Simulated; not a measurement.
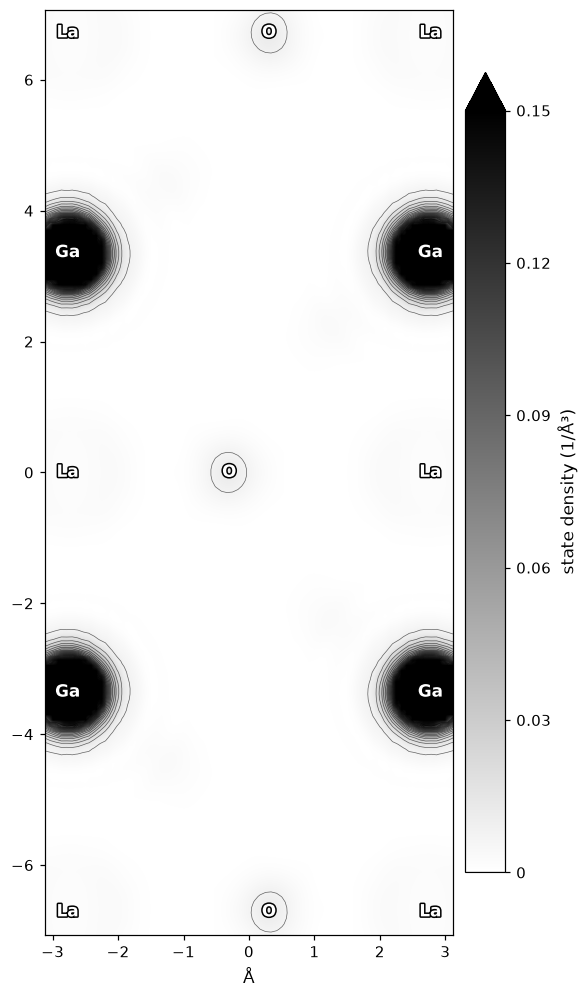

*LaGaO3. Density of the Kohn–Sham states from −12.8 to −11.4 eV about the valence-band maximum (a separate group of bands), scaled to one electron a cell: a map on the (100) plane of the conventional cell.*

Space group R-3c; the calculation finds a residual pressure of about 3 GPa at this fixed cell.

All numbers below come from DFT PBE, scalar-relativistic, plane waves, PAW.

In a PAW calculation such maps are meaningful between the atoms, not at the nuclei.

Input file:

```
crystal:
  lattice:
    - [2.77145, 1.6000974035, 4.4776]
    - [-2.77145, 1.6000974035, 4.4776]
    - [0.0, -3.2001948071, 4.4776]
  atoms:
    - { symbol: La, position: [0.25, 0.25, 0.25] }
    - { symbol: La, position: [0.75, 0.75, 0.75] }
    - { symbol: Ga, position: [0.0, 0.0, 0.0] }
    - { symbol: Ga, position: [0.5, 0.5, 0.5] }
    - { symbol: O, position: [0.8048, 0.6952, 0.25] }
    - { symbol: O, position: [0.25, 0.8048, 0.6952] }
    - { symbol: O, position: [0.6952, 0.25, 0.8048] }
    - { symbol: O, position: [0.1952, 0.3048, 0.75] }
    - { symbol: O, position: [0.75, 0.1952, 0.3048] }
    - { symbol: O, position: [0.3048, 0.75, 0.1952] }
basis:
  ecutwfc: 420
  fft_grid_basis: typed
kpoints:
  mp_grid: { grid: [6, 6, 6] }
hamiltonian:
  xc: pbe
  pseudopotentials: { kind: paw }
scf:
  occupations: { method: gaussian, width: 0.05 }
  n_extra_bands: 10
output:
  forces: true
  stress: false
  eigenvalues: true
  bader: false
  write_density: false
  volumetric_format: npy
  band_densities:
    - { e_range: [-2.41, -1.8] }
    - { e_range: [1.8, 2.41] }
    - { e_range: [-9.7, -7.06] }
    - { e_range: [-7.06, -4.44] }
    - { e_range: [-9.71, -1.78] }
    - { e_range: [-14.59, -13.26] }
    - { e_range: [-16.23, -14.98] }
  dos:
    e_range: [-30, 8]
    de: 0.02
    method: { smearing: { sigma: 0.03, scheme: gaussian } }
    projected: { site_lists: { Ga: [Ga], La: [La], O: [O] } }
checkpoint:
  read: start.run
  write: ck
  compress: false
  write_wavefunctions: false
  write_every: 100000
```

Launched as:

```sh
dft run input.yaml --threads 2 --pin off --max-ram 4096MiB --backend cpu --events-out ev --progress --plain --runs-dir out
```

The picture shows the conventional cell (a = 5.54 Å, b = 5.54 Å, c = 13.43 Å, α = 90.00°, β = 90.00°, γ = 120.00°).

Question: Describe these states.

Answer: Projected on a minimal set of atomic orbitals (Löwdin), they are Ga 3d (90 %). In space (atomic cells sized by Bader volumes) the density divides as Ga about 90 %, O about 10 % and La little. It nearly vanishes midway along the shortest La–O contact. The group holds 20 electrons when full, in the cell of the calculation (10 atoms). Little of the density lies between the atoms' surroundings.

Time and hardware: of two timed runs behind this (inputs of 10 atoms), the shorter took 17 s of wall time and the longer 2 min, on 2 threads of Intel Xeon at 2.5 GHz (Skylake/Cascade Lake). The hosts were shared with other jobs. The program was a development build.
